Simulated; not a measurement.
GeSe: single-point calculation

System: GeSe (Pnma, 8 atoms in the cell).
Method: DFT PBEsol, scalar-relativistic, plane waves, PAW, no spin polarisation.

The structure derives from an entry of the Crystallography Open Database. Figures and captions count atoms from 1; the log counts them from 0 in places.

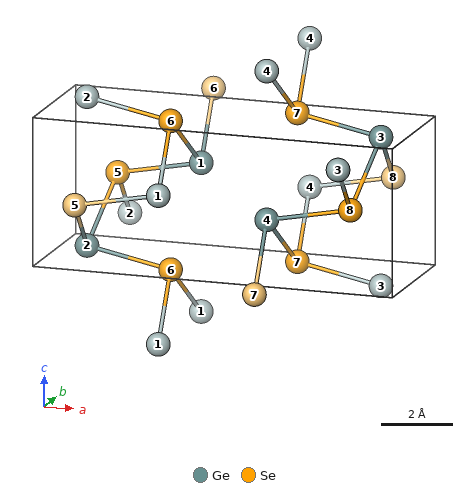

*The structure (ball-and-stick view of the cell of the calculation, seen slightly off an axis; neighbours outside the cell are drawn fainter; atoms are numbered from 1 in the order of the input). An atom can appear more than once, as a periodic image.*

Near neighbours in the periodic cell (some may lie outside the picture): Ge has 3 Se at 2.57 to 2.58 Å; Se has 3 Ge at 2.57 to 2.58 Å.

Input file
```yaml
crystal:
  lattice:
    - [10.833, 0.0, 0.0]
    - [0.0, 3.8355, 0.0]
    - [0.0, 0.0, 4.3954]
  atoms:
    - { symbol: Ge, position: [0.37899, 0.75, 0.6113] }
    - { symbol: Ge, position: [0.12101, 0.25, 0.1113] }
    - { symbol: Ge, position: [0.87899, 0.75, 0.8887] }
    - { symbol: Ge, position: [0.62101, 0.25, 0.3887] }
    - { symbol: Se, position: [0.1465, 0.75, 0.4976] }
    - { symbol: Se, position: [0.3535, 0.25, 0.9976] }
    - { symbol: Se, position: [0.6465, 0.75, 0.0024] }
    - { symbol: Se, position: [0.8535, 0.25, 0.5024] }
basis:
  ecutwfc: 420
kpoints:
  mp_grid: { grid: [2, 6, 4] }
hamiltonian:
  xc: pbesol
scf:
  occupations: { method: gaussian, width: 0.1 }
output:
  forces: true
  stress: true
  eigenvalues: true
```

Launched with:
```bash
dft run input.yaml --threads 2 --pin off --max-ram 5120MiB --backend cpu --events-out ev --progress --plain --runs-dir out
```

What the program printed
```
Engine: dft, x86_64-unknown-linux-gnu
Pseudopotentials: kind: paw
Pseudopotential: Ge, paw, valence charge 14, recommended cutoff 420 eV (normal), Ge.paw
Pseudopotential: Se, paw, valence charge 16, recommended cutoff 420 eV (normal), Se.paw
Functional definition: PBEsol
  exchange = pbesol_x
  correlation = pbesol_c
Crystal: 8 atoms, lattice volume = 182.629 Å³
Basis set: ecut = 420 eV, 3595 PW (Γ), exchange–correlation on 150×54×60 points (8 copies of the dense FFT grid, shifted against one another)
Bands: 72, of which v1, the nominal top of the filled ones, is band 60 counted from 1 (59 counted from 0)
Symmetry: 8 space group operations
Space group: Pnma (ITA 62), of the structure as read, at distance tolerance 5.7e-5 Å
k-points: 24 of 48
Non-local potential: Ge, projectors of the file, l = 0: 2, l = 1: 2, l = 2: 3, l = 3: 1
Non-local potential: Se, projectors of the file, l = 0: 2, l = 1: 2, l = 2: 3, l = 3: 1
PAW form: soft (Blöchl's): semilocal exchange-correlation on the pseudo side does not see the compensation charge
PAW frozen core: Ge, regenerated for the run's functional, and the local potential with it (the file was generated under x = pbe(κ = 0.804, μ = 0.2195149727645171), c = pbe(β = 0.06672455060314922))
PAW frozen core: Se, regenerated for the run's functional, and the local potential with it (the file was generated under x = pbe(κ = 0.804, μ = 0.2195149727645171), c = pbe(β = 0.06672455060314922))
PAW one-centre angular grid: Ge, 590 points (default); XC on 64 Gauss nodes
PAW one-centre angular grid: Se, 590 points (default); XC on 64 Gauss nodes
Initial density: superposition of atomic densities (neutral atoms: chi_scale 0, normalization atom), corrected by the library's trained network
Initial wavefunctions: pseudopotential atomic-orbital guess
Functional: x = pbesol(κ = 0.804, μ = 0.12345679012345678), c = pbesol(β = 0.046)
SCF iter   1: F=—  HF=-38712.643229 eV  |F-HF|=—  |Δ(HF+E_count)|=         —  Δρ=2.56e-3  dr2=1.88e-2  ethr=1.77e-3  ⟨swp⟩=6.0  Hψ=6052  notcnv=0  defer=1
preconditioner: auto → Resta (q_TF=auto, 2.544 Å⁻¹)  ε∞=2.7  [insulator: Δε(μ)=0.723 eV  Ē_g=18.605 eV  σ=0.100 eV  W_gap=1.00  n_scr=56 (ndim 8)  ℏωp=24.6 eV  f_vac=0.001  D(μ)=0.00/eV (n_scr^D=0)  ε∞_Penn≈2.7]
SCF iter   2: F=—  HF=-38712.636159 eV  |F-HF|=—  |Δ(HF+E_count)|=   7.07e-3  Δρ=1.31e-3  dr2=4.95e-3  ethr=1.57e-5  ⟨swp⟩=2.4  Hψ=2931  notcnv=0  defer=1
SCF iter   3: F=—  HF=-38712.635480 eV  |F-HF|=—  |Δ(HF+E_count)|=   6.79e-4  Δρ=4.49e-4  dr2=4.27e-4  ethr=4.13e-6  ⟨swp⟩=2.0  Hψ=1955  notcnv=0
automatic band count: iteration 3 solves 69 bands in place of 72: the levels show a gap, and the empty bands left out lie too high to hold charge; the band table lists the bands solved (type scf.n_extra_bands for more)
SCF iter   4: F=—  HF=-38712.635423 eV  |F-HF|=—  |Δ(HF+E_count)|=   5.72e-5  Δρ=1.10e-4  dr2=2.16e-5  ethr=3.56e-7  ⟨swp⟩=2.0  Hψ=2556  notcnv=0
SCF iter   5: F=—  HF=-38712.635391 eV  |F-HF|=—  |Δ(HF+E_count)|=   3.21e-5  Δρ=3.74e-5  dr2=1.75e-6  ethr=1.80e-8  ⟨swp⟩=2.0  Hψ=3036  notcnv=0
SCF iter   6: F=-38712.635392 eV  HF=-38712.635392 eV  |F-HF|=5.95e-8  |Δ(HF+E_count)|=   1.32e-6  Δρ=7.91e-6  dr2=9.12e-8  ethr=8.33e-11  ⟨swp⟩=5.5  Hψ=6912  notcnv=0
SCF 1 converged in 6 iterations: F = -38712.635392 eV  dr2 = 9.12e-8
  greatest PAW one-centre occupation: 1.000 electrons in one spin orbital (limit 2), on the Se atom at site 7 (counted from 0), in its partial waves of l = 2
SCF converged after 6 iterations
Free energy (F): -38712.635392 eV
Harris-Foulkes:  -38712.635392 eV  (|F-HF|=5.95e-8)
Internal energy: -38712.635392 eV  (E = F + TS)
E sigma→0 (E₀):  -38712.635392 eV
Fermi energy:    8.841660 eV
--- Per-component energies (eV) ---
  E_band       = -2086.173788
  E_kinetic    = 911.949991
  E_local      = -18728.865099  (includes V_loc(G=0)·N_el)
  E_nonlocal   = -706.372253
  E_hartree    = 8716.774081
  E_xc         = -712.037774
  E_vxc        = -649.004964  (∫ρ·V_xc dr)
  E_paw        = -15369.165701  (= ΣΔE_a)
  E_vpaw       = -347.423617  (= ΣTr[D̂ρ^β])
  E_aug_tail   = -0.001251  (compensation charges beyond the density's cutoff)
  E_ewald      = -12832.622935
  E_core_change = 7.705547  (= ΣΔE_core)
  E_smearing   = -0.000000  (= −TS)
  E_closure    = 0.000000  (closes the sum)
  Σ components = -38712.635392   (vs F -38712.635392, Δ=0.00e0)
--- Forces (eV/Å), atoms counted from 1 ---
  atom   1  Ge     0.00479086     0.00000000    -0.03477569
  atom   2  Ge    -0.00479086     0.00000000    -0.03477569
  atom   3  Ge     0.00479086     0.00000000     0.03477569
  atom   4  Ge    -0.00479086     0.00000000     0.03477569
  atom   5  Se    -0.02224081     0.00000000     0.04396057
  atom   6  Se     0.02224081     0.00000000     0.04396057
  atom   7  Se    -0.02224081     0.00000000    -0.04396057
  atom   8  Se     0.02224081     0.00000000    -0.04396057
  max |Σ_I F_I| component: 3.47e-18 eV/Å
--- Stress (GPa, compression-positive) ---
       -0.565534       0.000000       0.000000
        0.000000      -0.479577      -0.000000
        0.000000      -0.000000      -0.975924
  P = ⅓ Tr σ = -0.6737 GPa (-6.737 kbar)
--- Band table (eV; the first three rows and the last of 24) ---
  k-point 0: bands = ["-39.0721", "-39.0719", "-39.0719", "-39.0717", "-39.0704", "-39.0703", "-39.0700", "-39.0700", "-39.0352", "-39.0350", "-39.0348", "-39.0346", "-39.0316", "-39.0314", "-39.0313", "-39.0311", "-39.0204", "-39.0203", "-39.0199", "-39.0197", "-15.9575", "-15.9545", "-15.9521", "-15.9519", "-15.9505", "-15.9504", "-15.9502", "-15.9490", "-15.9268", "-15.9258", "-15.9212", "-15.9211", "-15.9206", "-15.9187", "-15.9060", "-15.9033", "-15.9032", "-15.9020", "-15.9002", "-15.8991", "-5.9820", "-5.5800", "-4.6002", "-3.9640", "0.4750", "1.1416", "2.6390", "3.1446", "3.1932", "4.7481", "4.9820", "5.0447", "5.1840", "5.6642", "6.4733", "6.7218", "7.2017", "7.5338", "7.7456", "8.4642", "9.2191", "11.1490", "11.1957", "11.2258", "11.5526", "11.9000", "12.1127", "12.8635", "13.5024"]
  k-point 1: bands = ["-39.0720", "-39.0719", "-39.0719", "-39.0718", "-39.0704", "-39.0703", "-39.0701", "-39.0700", "-39.0351", "-39.0349", "-39.0349", "-39.0346", "-39.0316", "-39.0314", "-39.0313", "-39.0311", "-39.0203", "-39.0202", "-39.0199", "-39.0198", "-15.9565", "-15.9538", "-15.9527", "-15.9523", "-15.9513", "-15.9507", "-15.9504", "-15.9495", "-15.9253", "-15.9240", "-15.9213", "-15.9210", "-15.9203", "-15.9191", "-15.9056", "-15.9037", "-15.9032", "-15.9015", "-15.9010", "-15.8995", "-5.6931", "-5.3086", "-4.6172", "-4.1089", "-0.2195", "0.8709", "1.2287", "2.2137", "3.5020", "5.3363", "5.5345", "5.9793", "6.0247", "6.2539", "6.5928", "7.0077", "7.1586", "7.5491", "8.2335", "8.3753", "9.5473", "10.0230", "10.6425", "11.0425", "11.1367", "11.7088", "12.0917", "12.1491", "12.8349"]
  k-point 2: bands = ["-39.0720", "-39.0720", "-39.0719", "-39.0719", "-39.0702", "-39.0702", "-39.0701", "-39.0701", "-39.0350", "-39.0350", "-39.0347", "-39.0347", "-39.0315", "-39.0315", "-39.0312", "-39.0312", "-39.0201", "-39.0201", "-39.0200", "-39.0200", "-15.9545", "-15.9545", "-15.9524", "-15.9524", "-15.9522", "-15.9522", "-15.9502", "-15.9502", "-15.9225", "-15.9225", "-15.9211", "-15.9211", "-15.9201", "-15.9201", "-15.9047", "-15.9047", "-15.9025", "-15.9025", "-15.9005", "-15.9005", "-5.0234", "-5.0234", "-4.6581", "-4.6581", "-0.2099", "-0.2099", "1.0504", "1.0504", "4.5910", "4.5910", "6.3309", "6.3309", "6.6817", "6.6817", "7.2286", "7.2286", "7.5710", "7.5710", "8.2123", "8.2123", "9.8194", "9.8194", "10.5969", "10.5969", "10.7060", "10.7060", "11.0657", "11.0657", "11.9819"]
  k-point 23: bands = ["-39.0720", "-39.0720", "-39.0720", "-39.0720", "-39.0698", "-39.0698", "-39.0698", "-39.0698", "-39.0349", "-39.0349", "-39.0349", "-39.0349", "-39.0314", "-39.0314", "-39.0314", "-39.0314", "-39.0199", "-39.0199", "-39.0199", "-39.0199", "-15.9578", "-15.9578", "-15.9578", "-15.9578", "-15.9454", "-15.9454", "-15.9454", "-15.9454", "-15.9243", "-15.9243", "-15.9243", "-15.9243", "-15.9142", "-15.9142", "-15.9142", "-15.9142", "-15.8976", "-15.8976", "-15.8976", "-15.8976", "-4.2055", "-4.2055", "-4.2055", "-4.2055", "0.5828", "0.5828", "0.5828", "0.5828", "3.7139", "3.7139", "3.7139", "3.7139", "4.4996", "4.4996", "4.4996", "4.4996", "7.1080", "7.1080", "7.1080", "7.1080", "11.0601", "11.0601", "11.0601", "11.0601", "13.5140", "13.5140", "13.5140", "13.5140", "15.4108"]
```

Summary

| quantity | value |
| --- | --- |
| outcome | converged |
| space group (tolerance 0.01 Å) | Pnma (62) |
| electrons treated | 120 |
| free energy | −38712.6354 eV |
| Fermi energy | 8.842 eV |
| gap on the k-point mesh | 0.75 eV |
| pressure | −0.67 GPa |
| largest force (length of the vector) | 0.049 eV/Å |
| hardware | 2 threads of Intel Xeon (Granite Rapids), 32 GiB of memory available, shared host |
| wall time | 3.9 s (CPU time 7.6 s) |
| peak memory | 0.68 GiB |
